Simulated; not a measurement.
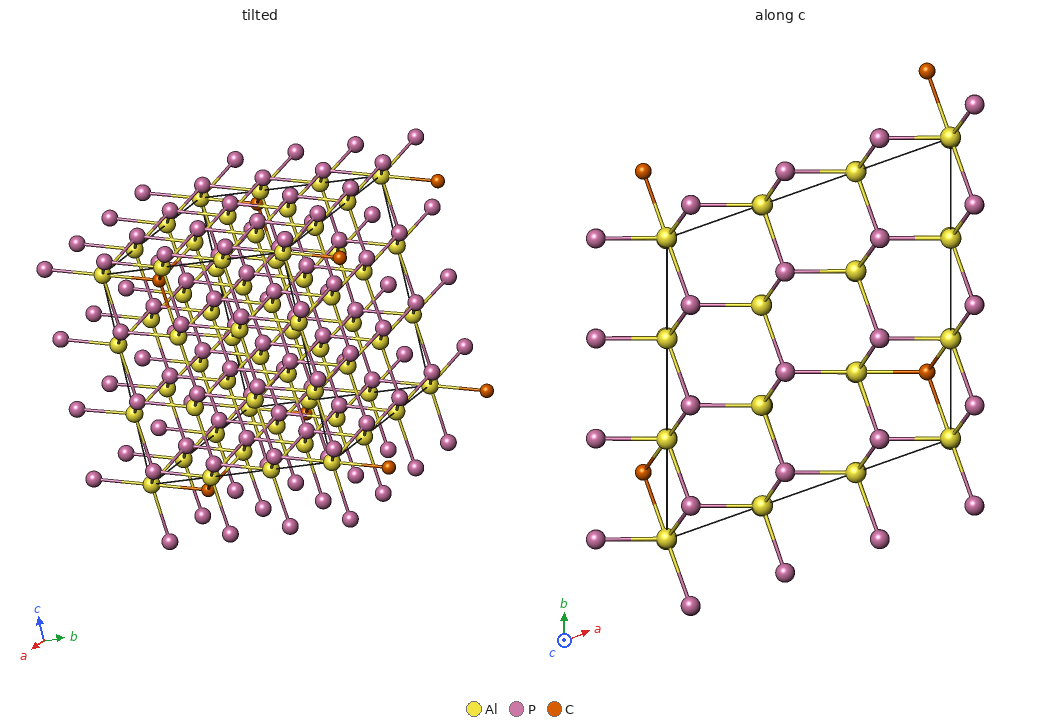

Drawn in the ball-and-stick manner and seen slightly off an axis and along the c axis. The simulation cell is outlined; an atom on or near a face, edge or corner is repeated at each equivalent position. A few atoms beyond the faces are included. Cell: a = 11.683 Å, b = 11.683 Å, c = 11.683 Å, α = 60.00°, β = 60.00°, γ = 60.00°.

Caption:

- The structure is one of Al27P27C.
- The space group is F-43m (No. 216); the lattice is face-centred cubic.
- One cell contains 27 Al, 27 P, 1 C, 55 atoms in all.
- The P atoms are each bonded to four Al in a tetrahedral arrangement at about 2.4 Å. Around each C lie four Al in a tetrahedral arrangement at about 2.4 Å.
- Counting atoms within bonding range gives coordination numbers of Al 4 to 5 (mean 4.1).
- The bonds build a three-dimensional framework.

The structure was taken from a structure listed in the Materials Project, repeated into a supercell with a point defect put in. The atoms were relaxed in a fixed cell with DFT PBE, scalar-relativistic, plane waves, PAW.

Time and hardware: the PBE relaxation behind this (55 atoms in its input) needed 37 s on 4 threads of Arm Neoverse V2, with a peak memory of 1.5 GiB. Command: `dft run input.yaml --threads 4 --pin off --max-ram 8192MiB --backend cpu --events-out ev --progress --plain --runs-dir out`. The host was shared, and the program was a development build.
